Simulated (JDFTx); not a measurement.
## Energy of HgSe along an even scaling of the cell

System: HgSe (F-43m, 2 atoms in the cell).
Method: Kohn-Sham DFT of a periodic cell, PBEsol, PseudoDojo-SR-PBEsol-0.4.1-standard, no spin polarisation (JDFTx 1.7.0 (patched build)).

The 7 runs differ only in the geometry, by an even scaling of the cell at fixed fractional positions. The structure derives from an entry of the Crystallography Open Database.

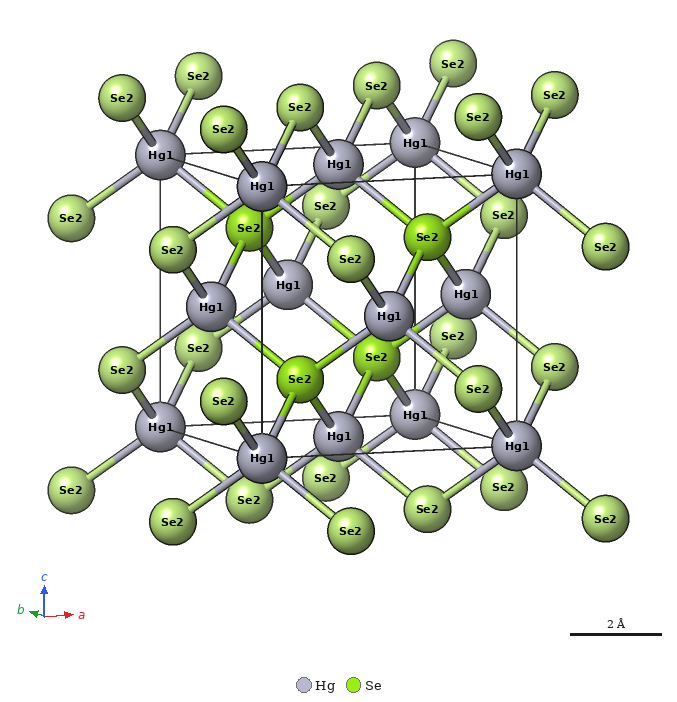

Figure 1. The structure of run 4 (ball-and-stick view of the cell 4 times as large as that of the calculation, set on its symmetry axes, seen slightly off an axis; neighbours outside the cell are drawn fainter; atoms are numbered from 1 in the order of the input). An atom can appear more than once, as a periodic image.

**Input of run 4**
```
lattice \
    0.0000000000     5.7428776927     5.7428776927 \
    5.7428776927     0.0000000000     5.7428776927 \
    5.7428776927     5.7428776927     0.0000000000
coords-type Lattice
ion Hg     0.0000000000     0.0000000000     0.0000000000 1
ion Se     0.7500000000     0.7500000000     0.7500000000 1

ion-species pseudo/Hg.upf
ion-species pseudo/Se.upf
elec-cutoff 43 344
elec-ex-corr gga-PBEsol
kpoint-folding 8 8 8
elec-smearing Fermi 0.0018374661
elec-n-bands 25
electronic-SCF nIterations 100 energyDiffThreshold 1e-09
electronic-minimize nIterations 30 energyDiffThreshold 1e-7
forces-output-coords Cartesian

dump-name run.$VAR
dump End Ecomponents EigStats BandEigs Kpoints Forces Stress
```

Command:
```bash
jdftx -c 1 -i HgSe.in -o HgSe.out
```

Lattice vectors (Å) and fractional positions of run 4:
```
   0.000000    3.039000    3.039000
   3.039000    0.000000    3.039000
   3.039000    3.039000    0.000000
Hg  0.000000  0.000000  0.000000
Se  0.750000  0.750000  0.750000
```

Run 3 differs from it as follows:
```diff
-    0.0000000000     5.7428776927     5.7428776927 \
-    5.7428776927     0.0000000000     5.7428776927 \
-    5.7428776927     5.7428776927     0.0000000000
+    0.0000000000     5.7043337281     5.7043337281 \
+    5.7043337281     0.0000000000     5.7043337281 \
+    5.7043337281     5.7043337281     0.0000000000
```

**Results, with one run withheld**

| run | volume per atom (Å³) | free energy per atom, from the lowest run given (meV) | pressure (GPa) |
| --- | --- | --- | --- |
| 1 | 26.383 | 39.07 | 5.66 |
| 2 | 26.944 | 22.02 | 4.09 |
| 3 | 27.505 | ? | ? |
| 4 | 28.067 | 3.03 | 1.43 |
| 5 | 28.628 | 0.00 | 0.32 |
| 6 | 29.189 | 0.63 | −0.67 |
| 7 | 29.751 | 4.52 | −1.55 |

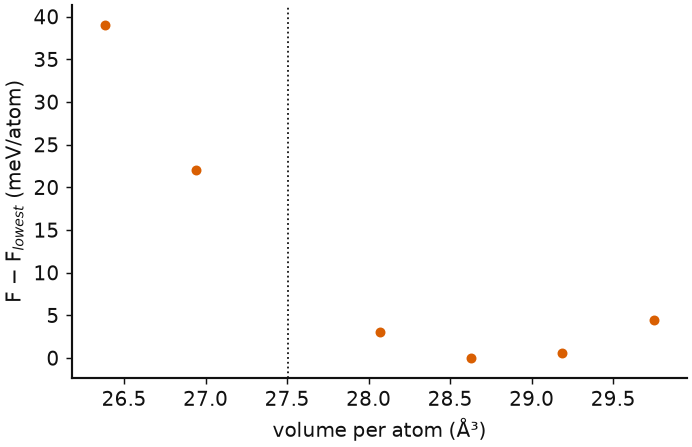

Figure 2. Free energy per atom of the runs given; the dotted line marks run 3.

Estimate the energy of run 3 from the others.

A cubic polynomial in V^(−2/3) (the Birch–Murnaghan form), fitted to the 6 runs given, misses them by under 0.01 meV per atom. With x = V^(−2/3) − 0.10815 Å⁻², it reads F = 2.6058 + 3233.6 x + 9.4765e+05 x² + 4.7961e+06 x³ (meV per atom). At run 3 it gives 10.21 meV per atom, and the run itself gives 10.20. The slope of the fit gives a pressure −dF/dV of 2.68 GPa there, and the run prints 2.68 GPa. The fit has its minimum at 28.804 Å³ per atom, where V d²F/dV² gives 51.7 GPa: the bulk modulus at this level, since symmetry fixes the shape and the positions.

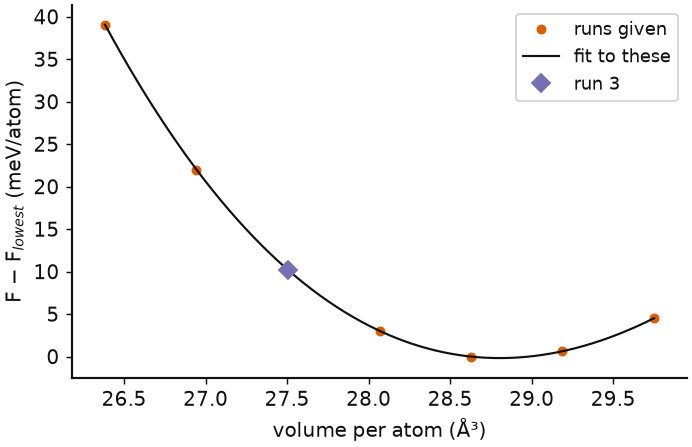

Figure 3. The fit and the withheld run.

**Some lines of the output (run 3)**
```
[...]
unit cell volume = 371.231
     Etot =     -267.5709803145985006
        F =     -267.5710016350125215
	HOMO-LUMO gap: +0.021349
	Optical gap  : +0.027526 at state 1 ( [ +0.000000 +0.000000 +0.125000 ] spin 0 )
```

Notes: Spin–orbit coupling is left out, which matters for Hg.

Cost: 7 timed runs behind this (PBEsol equation of state; inputs of 2 atoms) took 3.2 to 3.9 min of wall time each (median 3.2 min), on one thread of Arm Neoverse V1. The hosts were shared with other jobs, which can slow a run.
